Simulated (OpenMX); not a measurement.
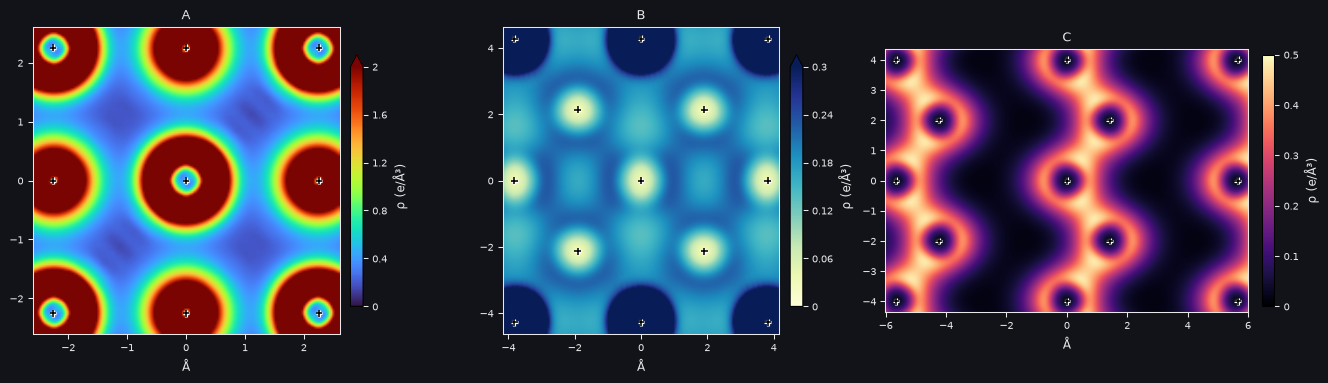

The valence charge density (pseudo) of 3 systems, each on a plane through atoms (crosses mark nuclei in the plane).

These are results of Kohn-Sham DFT of a periodic cell, PBE, OpenMX 2013 PBE set in OpenMX, not measurements.

System 1: TiAl3, the (100) plane of the conventional cell. Space group I4/mmm; a cell that goes back to a database of computed crystals (as listed there, or changed since), not necessarily the ambient phase; computed pressure about 2 GPa in this cell.

```
CELL_PARAMETERS angstrom
3.82221 0.00000 0.00000
0.00000 3.82221 0.00000
0.00000 0.00000 8.56134
ATOMIC_POSITIONS crystal
Ti 0.00000 0.00000 0.00000
Ti 0.50000 0.50000 0.50000
Al 0.50000 0.00000 0.25000
Al 0.00000 0.50000 0.75000
Al 0.00000 0.50000 0.25000
Al 0.50000 0.00000 0.75000
Al 0.00000 0.00000 0.50000
Al 0.50000 0.50000 0.00000
```

System 2: Ge, the (110) plane of the conventional cell. Space group Fd-3m; computed pressure about 5 GPa in this cell.

```
CELL_PARAMETERS angstrom
5.65782 0.00000 0.00000
0.00000 5.65782 0.00000
0.00000 0.00000 5.65782
ATOMIC_POSITIONS crystal
Ge 0.25000 0.25000 0.25000
Ge 0.75000 0.75000 0.25000
Ge 0.75000 0.25000 0.75000
Ge 0.25000 0.75000 0.75000
Ge 0.00000 0.00000 0.00000
Ge 0.50000 0.50000 0.00000
Ge 0.50000 0.00000 0.50000
Ge 0.00000 0.50000 0.50000
```

System 3: HfN, the (001) plane of the conventional cell. Space group Fm-3m; computed pressure about 8 GPa in this cell.

```yaml
crystal:
  lattice:
    - [4.51200, 0.00000, 0.00000]
    - [0.00000, 4.51200, 0.00000]
    - [0.00000, 0.00000, 4.51200]
  atoms:
    - { symbol: Hf, position: [0.00000, 0.00000, 0.00000] }
    - { symbol: Hf, position: [0.50000, 0.50000, 0.00000] }
    - { symbol: Hf, position: [0.50000, 0.00000, 0.50000] }
    - { symbol: Hf, position: [0.00000, 0.50000, 0.50000] }
    - { symbol: N, position: [0.50000, 0.00000, 0.00000] }
    - { symbol: N, position: [0.00000, 0.50000, 0.00000] }
    - { symbol: N, position: [0.00000, 0.00000, 0.50000] }
    - { symbol: N, position: [0.50000, 0.50000, 0.50000] }
```

Which map belongs to which system?

Answer. Panel A is system 3, HfN: the plane holds Hf and N. Hf–N (2.26 Å): ρ is about 0.45 e/Å³ halfway. Panel B is system 1, TiAl3: the plane holds Ti and Al. Ti–Al (2.87 Å): the density is about 0.2 e/Å³ at the midpoint. Panel C is system 2, Ge: the plane holds Ge. Ge–Ge (2.45 Å): the density is about 0.45 e/Å³ at the midpoint.

Timing: 3 timed runs behind this (PBE band structure; inputs of 2 to 4 atoms) took 86 s to 1.7 min of wall time each, on one thread of Arm Neoverse V1 or Arm Neoverse V2. Launch command of the longest: `openmx TiAl3.dat -nt 1 > TiAl3.std`. The hosts were shared with other jobs.
